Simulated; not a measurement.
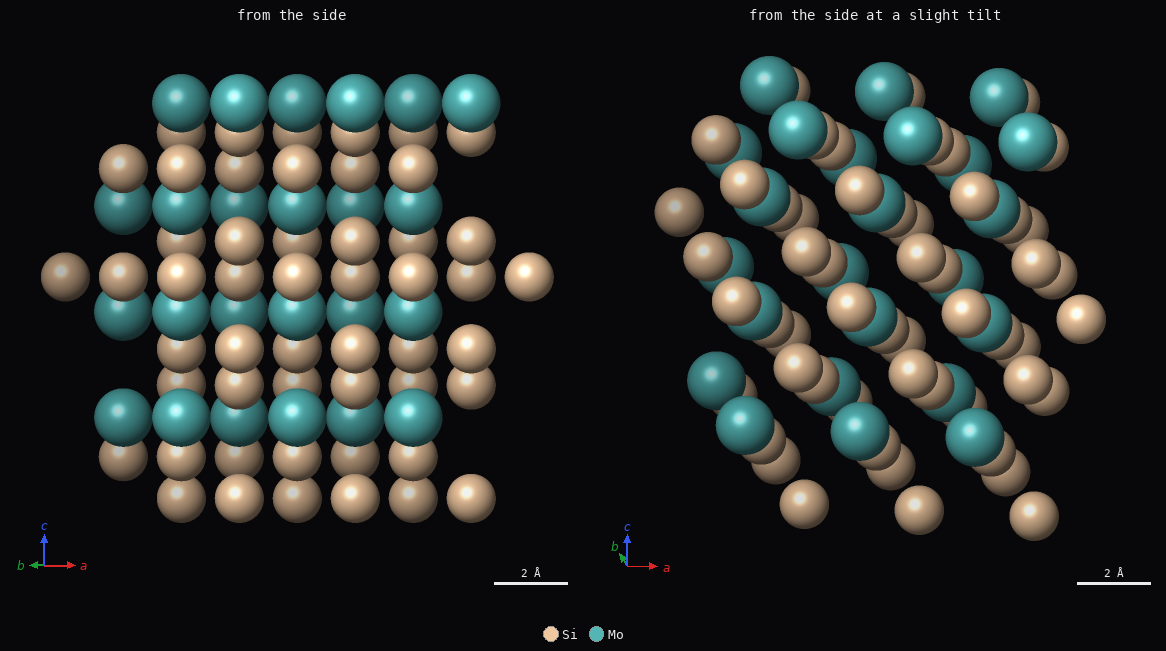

A spheres-only picture of a periodic slab, seen from the side and from the side at a slight tilt. The surface normal points up in side views; the vacuum is left out. 3×2 cells are drawn in the plane, with atoms at the edges repeated.

The cell holds 8 Si, 4 Mo. The slab was cut from bulk Si2Mo (I4/mmm).

With which atoms do the two faces end?

The top face ends in Mo, the bottom face in Si. The faces differ, so the slab can carry a dipole.

How far does the slab extend along the normal?

About 11 Å from the lowest to the highest atom.

Write the layer sequence, upper face first.

Twelve planes: Mo / Si / Si / Mo / Si / Si / Mo / Si / Si / Mo / Si / Si.

What facet is shown?

(1 0 1).

Electronic-structure method: unnamed code, DFT PBE, scalar-relativistic, plane waves, PAW. Parameters: an energy cutoff of 420 eV, 11×8×1 k-points, Gaussian smearing of 0.1 eV, no spin polarisation.

Work functions?

3.51 eV at the top and 5.64 eV at the bottom.

Origin of the cell: a structure based on an entry of the Crystallography Open Database, from which, or from its relaxed cell, a slab was cut. The atoms were relaxed in a fixed cell with DFT PBE, scalar-relativistic, plane waves, PAW.

Run time: the PBE relaxation behind this (12 atoms in its input) took 12 min on one thread of virtual AMD Turin (Zen 5), with a peak memory of 1.1 GiB. Launch command: `dft run input.yaml --threads 1 --pin off --max-ram 2560MiB --backend cpu --events-out ev --progress --plain --runs-dir out`. The host was shared, so the time is rough. The program was a development build.
